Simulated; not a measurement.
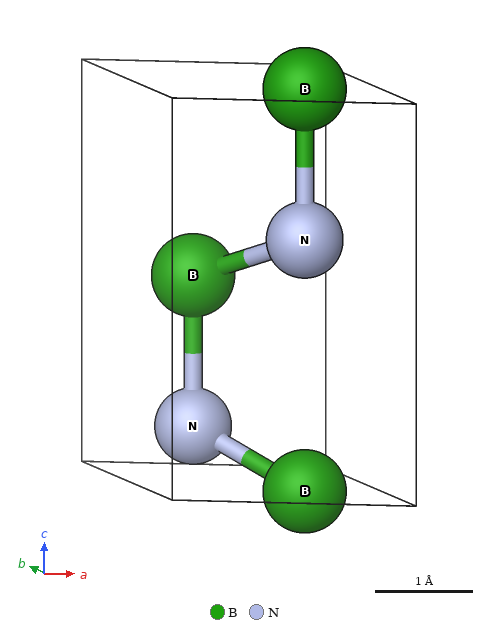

Structure drawing (ball-and-stick), viewed slightly off an axis. Lines trace the edges of the conventional unit cell.

Cell dimensions are a = 2.555 Å, b = 2.555 Å, c = 4.225 Å, α = 90.00°, β = 90.00°, γ = 120.00°.

### Count the atoms and give the formula.

BN. The cell holds 2 B, 2 N, counting shared atoms by their share.

### What is the Hermann-Mauguin symbol of the space group?

P6_3mc (No. 186), with B on 2b and N on 2b.

### Which textbook structure type do you recognise?

Wurtzite.

The structure comes from a structure listed in the Materials Project. Earlier steps of the study may have refined or changed the cell and positions. It went into a calculation with the program.

The PBE phonon run behind this needed 11 s on 2 threads of AMD EPYC 9R45 (Zen 5), with a peak memory of 0.55 GiB. The host was shared with other jobs. The program was a development build.
